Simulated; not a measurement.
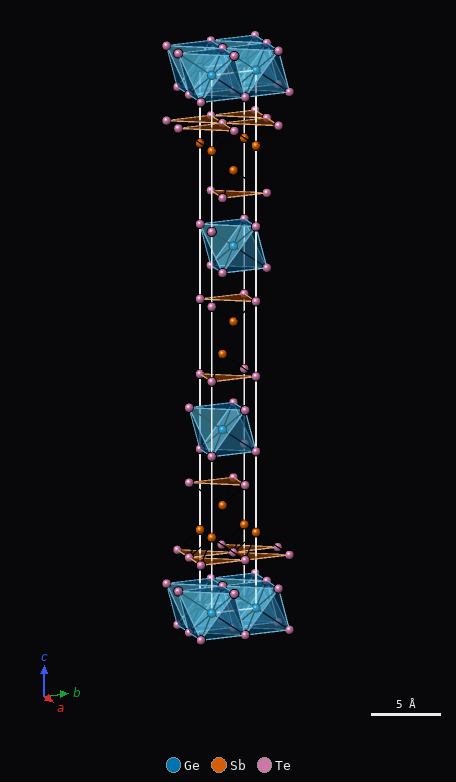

**Figure 1.** The structure (polyhedral view of the cell 3 times as large as that of the calculation, set on its symmetry axes, seen slightly off an axis; polyhedra are completed across the faces of the cell). An atom can appear more than once, as a periodic image.

# GeSb$_{2}$Te$_{4}$: a changed input and its effect

System: GeSb$_{2}$Te$_{4}$ (R-3m, 7 atoms in the cell).
Method of run A: DFT PBEsol, scalar-relativistic, plane waves, PAW, no spin polarisation.

The structure derives from a Materials Project entry. Text and figures count atoms from 1; the logs count them from 0 in places.

### Input file, run A
```yaml
crystal:
  lattice:
    - [2.1592890373, 1.246666107, 13.2280394098]
    - [-2.1592890373, 1.246666107, 13.2280394098]
    - [0.0, -2.4933322139, 13.2280394098]
  atoms:
    - { symbol: Ge, position: [0.0, 0.0, 0.0] }
    - { symbol: Sb, position: [0.140589, 0.140589, 0.140589] }
    - { symbol: Sb, position: [0.859411, 0.859411, 0.859411] }
    - { symbol: Te, position: [0.430317, 0.430317, 0.430317] }
    - { symbol: Te, position: [0.569683, 0.569683, 0.569683] }
    - { symbol: Te, position: [0.291028, 0.291028, 0.291028] }
    - { symbol: Te, position: [0.708972, 0.708972, 0.708972] }
basis:
  ecutwfc: 420
kpoints:
  mp_grid: { grid: [6, 6, 6] }
hamiltonian:
  xc: pbesol
scf:
  occupations: { method: gaussian, width: 0.1 }
output:
  forces: true
  stress: true
  eigenvalues: true
```

Command:
```bash
dft run input.yaml --threads 2 --pin off --max-ram 5120MiB --backend cpu --events-out ev --progress --plain --runs-dir out
```

Hardware: 2 threads of AMD EPYC (Zen 5), 32 GiB of memory available, shared host.

### Output, shortened to warnings, some set-up lines, iterations and results (run A)
```
Basis set: ecut = 420 eV, 4191 PW (Γ), FFT grids on a1−a3, a2−a3, a3, exchange–correlation on 60×60×180 points (8 copies of the dense FFT grid, shifted against one another)
Symmetry: 12 space group operations
k-points: 32 of 216
Initial density: superposition of atomic densities (neutral atoms: chi_scale 0, normalization atom), corrected by the library's trained network
[...]
SCF iter   1: F=—  HF=-44675.699687 eV  |F-HF|=—  |Δ(HF+E_count)|=         —  Δρ=3.10e-3  dr2=1.24e-1  ethr=1.77e-3  ⟨swp⟩=8.3  Hψ=8292  notcnv=0  defer=2
SCF iter   2: F=—  HF=-44675.684880 eV  |F-HF|=—  |Δ(HF+E_count)|=   1.48e-2  Δρ=1.68e-3  dr2=4.28e-2  ethr=1.15e-4  ⟨swp⟩=1.5  Hψ=2431  notcnv=0  defer=6
SCF iter   3: F=—  HF=-44675.680760 eV  |F-HF|=—  |Δ(HF+E_count)|=   4.12e-3  Δρ=4.12e-4  dr2=2.98e-3  ethr=3.96e-5  ⟨swp⟩=1.7  Hψ=2073  notcnv=0  defer=6
SCF iter   4: F=—  HF=-44675.680507 eV  |F-HF|=—  |Δ(HF+E_count)|=   2.53e-4  Δρ=2.06e-4  dr2=5.82e-4  ethr=2.76e-6  ⟨swp⟩=2.3  Hψ=2756  notcnv=0  defer=6
SCF iter   5: F=—  HF=-44675.680447 eV  |F-HF|=—  |Δ(HF+E_count)|=   6.00e-5  Δρ=9.91e-5  dr2=8.60e-5  ethr=5.39e-7  ⟨swp⟩=2.0  Hψ=2442  notcnv=0  defer=6
SCF iter   6: F=—  HF=-44675.680366 eV  |F-HF|=—  |Δ(HF+E_count)|=   8.09e-5  Δρ=6.05e-5  dr2=1.97e-5  ethr=7.97e-8  ⟨swp⟩=2.0  Hψ=2763  notcnv=0  defer=6
SCF iter   7: F=—  HF=-44675.680357 eV  |F-HF|=—  |Δ(HF+E_count)|=   8.90e-6  Δρ=2.33e-5  dr2=1.78e-6  ethr=1.83e-8  ⟨swp⟩=2.0  Hψ=2749  notcnv=0  defer=6
SCF iter   8: F=—  HF=-44675.680357 eV  |F-HF|=—  |Δ(HF+E_count)|=   4.02e-7  Δρ=7.01e-6  dr2=1.36e-7  ethr=1.65e-9  ⟨swp⟩=2.2  Hψ=3213  notcnv=0  defer=6
SCF iter   9: F=-44675.680357 eV  HF=-44675.680357 eV  |F-HF|=1.04e-8  |Δ(HF+E_count)|=   2.96e-9  Δρ=2.57e-6  dr2=2.54e-8  ethr=9.26e-11  ⟨swp⟩=10.8  Hψ=9084  notcnv=0
SCF 1 converged in 9 iterations: F = -44675.680357 eV  dr2 = 2.54e-8
SCF converged after 9 iterations
Free energy (F): -44675.680357 eV
Harris-Foulkes:  -44675.680357 eV  (|F-HF|=1.04e-8)
Internal energy: -44675.669695 eV  (E = F + TS)
E sigma→0 (E₀):  -44675.675026 eV
Entropy (-TS):   -0.010662 eV (-1.523 meV/atom)
Fermi energy:    9.268313 eV
--- Per-component energies (eV) ---
  E_band       = -1522.892132
  E_kinetic    = 1243.104134
  E_local      = -10403.851191  (includes V_loc(G=0)·N_el)
  E_nonlocal   = -89.248404
  E_hartree    = 5604.550761
  E_xc         = -841.573656
  E_vxc        = -671.889157  (∫ρ·V_xc dr)
  E_paw        = -29310.381339  (= ΣΔE_a)
  E_vpaw       = -2810.095943  (= ΣTr[D̂ρ^β])
  E_aug_tail   = -0.000484  (compensation charges beyond the density's cutoff)
  E_ewald      = -10881.350427
  E_core_change = 3.080911  (= ΣΔE_core)
  E_smearing   = -0.010662  (= −TS)
  E_closure    = -0.000000  (closes the sum)
  Σ components = -44675.680357   (vs F -44675.680357, Δ=0.00e0)
--- Forces (eV/Å), atoms counted from 1 ---
  atom   1  Ge    -0.00000000     0.00000000     0.00000000
  atom   2  Sb     0.00000000    -0.00000000    -0.02104921
  atom   3  Sb     0.00000000     0.00000000     0.02104921
  atom   4  Te     0.00000000    -0.00000000    -0.00946391
  atom   5  Te     0.00000000     0.00000000     0.00946391
  atom   6  Te     0.00000000     0.00000000     0.10054939
  atom   7  Te     0.00000000    -0.00000000    -0.10054939
  max |Σ_I F_I| component: 4.63e-18 eV/Å
--- Stress (GPa, compression-positive) ---
       -2.541424       0.000000      -0.000000
        0.000000      -2.541424      -0.000000
       -0.000000      -0.000000      -2.758108
  P = ⅓ Tr σ = -2.6137 GPa (-26.137 kbar)
```

The input of run B differs as follows (lines with − go, lines with + come):
```diff
-  mp_grid: { grid: [6, 6, 6] }
+  mp_grid: { grid: [12, 12, 12] }
+  populations: true
```

Predict how the results change.

The free energy of run B is 3.0 meV per atom lower, which measures how much it depends on this numerical setting. The largest force goes from 0.101 to 0.138 eV/Å. The number of SCF iterations is the same. The irreducible k-points go from 32 to 189. On the same kind of shared host run B took about 6.4 times as long.

### Output, shortened to warnings, some set-up lines, iterations and results (run B)
```
Basis set: ecut = 420 eV, 4191 PW (Γ), FFT grids on a1−a3, a2−a3, a3, exchange–correlation on 60×60×180 points (8 copies of the dense FFT grid, shifted against one another)
Symmetry: 12 space group operations
k-points: 189 of 1728
Initial density: superposition of atomic densities (neutral atoms: chi_scale 0, normalization atom), corrected by the library's trained network
[...]
SCF iter   1: F=—  HF=-44675.719187 eV  |F-HF|=—  |Δ(HF+E_count)|=         —  Δρ=3.03e-3  dr2=1.08e-1  ethr=1.77e-3  ⟨swp⟩=7.9  Hψ=48501  notcnv=0  defer=14
SCF iter   2: F=—  HF=-44675.705199 eV  |F-HF|=—  |Δ(HF+E_count)|=   1.40e-2  Δρ=1.63e-3  dr2=3.68e-2  ethr=9.99e-5  ⟨swp⟩=1.6  Hψ=14625  notcnv=0  defer=23
SCF iter   3: F=—  HF=-44675.701488 eV  |F-HF|=—  |Δ(HF+E_count)|=   3.71e-3  Δρ=3.87e-4  dr2=2.59e-3  ethr=3.41e-5  ⟨swp⟩=1.9  Hψ=12502  notcnv=0  defer=23
SCF iter   4: F=—  HF=-44675.701269 eV  |F-HF|=—  |Δ(HF+E_count)|=   2.19e-4  Δρ=1.91e-4  dr2=5.44e-4  ethr=2.40e-6  ⟨swp⟩=2.5  Hψ=17436  notcnv=0  defer=23
SCF iter   5: F=—  HF=-44675.701218 eV  |F-HF|=—  |Δ(HF+E_count)|=   5.03e-5  Δρ=9.25e-5  dr2=8.28e-5  ethr=5.04e-7  ⟨swp⟩=2.0  Hψ=13996  notcnv=0  defer=23
SCF iter   6: F=—  HF=-44675.701138 eV  |F-HF|=—  |Δ(HF+E_count)|=   8.07e-5  Δρ=6.04e-5  dr2=2.21e-5  ethr=7.66e-8  ⟨swp⟩=2.0  Hψ=16293  notcnv=0  defer=23
SCF iter   7: F=—  HF=-44675.701129 eV  |F-HF|=—  |Δ(HF+E_count)|=   8.86e-6  Δρ=2.26e-5  dr2=1.88e-6  ethr=2.04e-8  ⟨swp⟩=2.0  Hψ=15832  notcnv=0  defer=23
SCF iter   8: F=—  HF=-44675.701129 eV  |F-HF|=—  |Δ(HF+E_count)|=   3.32e-7  Δρ=7.32e-6  dr2=1.26e-7  ethr=1.74e-9  ⟨swp⟩=3.0  Hψ=22038  notcnv=0  defer=23
SCF iter   9: F=-44675.701129 eV  HF=-44675.701129 eV  |F-HF|=1.59e-8  |Δ(HF+E_count)|=   1.50e-8  Δρ=2.41e-6  dr2=2.86e-8  ethr=9.26e-11  ⟨swp⟩=10.5  Hψ=55115  notcnv=0
SCF 1 converged in 9 iterations: F = -44675.701129 eV  dr2 = 2.86e-8
SCF converged after 9 iterations
Free energy (F): -44675.701129 eV
Harris-Foulkes:  -44675.701129 eV  (|F-HF|=1.59e-8)
Internal energy: -44675.694185 eV  (E = F + TS)
E sigma→0 (E₀):  -44675.697657 eV
Entropy (-TS):   -0.006945 eV (-0.992 meV/atom)
Fermi energy:    9.243226 eV
--- Per-component energies (eV) ---
  E_band       = -1522.872801
  E_kinetic    = 1243.091082
  E_local      = -10403.894386  (includes V_loc(G=0)·N_el)
  E_nonlocal   = -89.255434
  E_hartree    = 5604.584026
  E_xc         = -841.580833
  E_vxc        = -671.897985  (∫ρ·V_xc dr)
  E_paw        = -29310.368639  (= ΣΔE_a)
  E_vpaw       = -2810.071182  (= ΣTr[D̂ρ^β])
  E_aug_tail   = -0.000484  (compensation charges beyond the density's cutoff)
  E_ewald      = -10881.350427
  E_core_change = 3.080911  (= ΣΔE_core)
  E_smearing   = -0.006945  (= −TS)
  E_closure    = -0.000000  (closes the sum)
  Σ components = -44675.701129   (vs F -44675.701129, Δ=0.00e0)
--- Forces (eV/Å), atoms counted from 1 ---
  atom   1  Ge     0.00000000     0.00000000     0.00000000
  atom   2  Sb     0.00000000     0.00000000     0.01323070
  atom   3  Sb     0.00000000    -0.00000000    -0.01323070
  atom   4  Te     0.00000000     0.00000000     0.00000736
  atom   5  Te     0.00000000    -0.00000000    -0.00000736
  atom   6  Te     0.00000000     0.00000000     0.13764817
  atom   7  Te     0.00000000    -0.00000000    -0.13764817
  max |Σ_I F_I| component: 5.55e-17 eV/Å
--- Stress (GPa, compression-positive) ---
       -2.507404       0.000000      -0.000000
        0.000000      -2.507404      -0.000000
       -0.000000      -0.000000      -2.846007
  P = ⅓ Tr σ = -2.6203 GPa (-26.203 kbar)
--- Löwdin populations: 7 sites ---
  site symbol       q [e]
     0     Ge     14.1097
     1     Sb     14.9784
     2     Sb     14.9784
     3     Te     15.8249
     4     Te     15.8249
     5     Te     16.0099
     6     Te     16.0099
  spilling = 0.002444 (of n_electrons = 108.000000)
```

### The two runs side by side

| quantity | run A | run B |
| --- | --- | --- |
| outcome | converged | converged |
| free energy per atom (eV) | −6382.2401 | −6382.2430 |
| energy per atom, smearing taken to zero (eV) | −6382.2393 | −6382.2425 |
| gap on the mesh (eV) | 0.00 | 0.00 |
| pressure (GPa) | −2.61 | −2.62 |
| largest force (eV/Å) | 0.101 | 0.138 |
| SCF iterations | 9 | 9 |
| irreducible k-points | 32 | 189 |
| plane waves at Γ | 4191 | 4191 |
| wall time (shared host) | 4 s | 26 s |
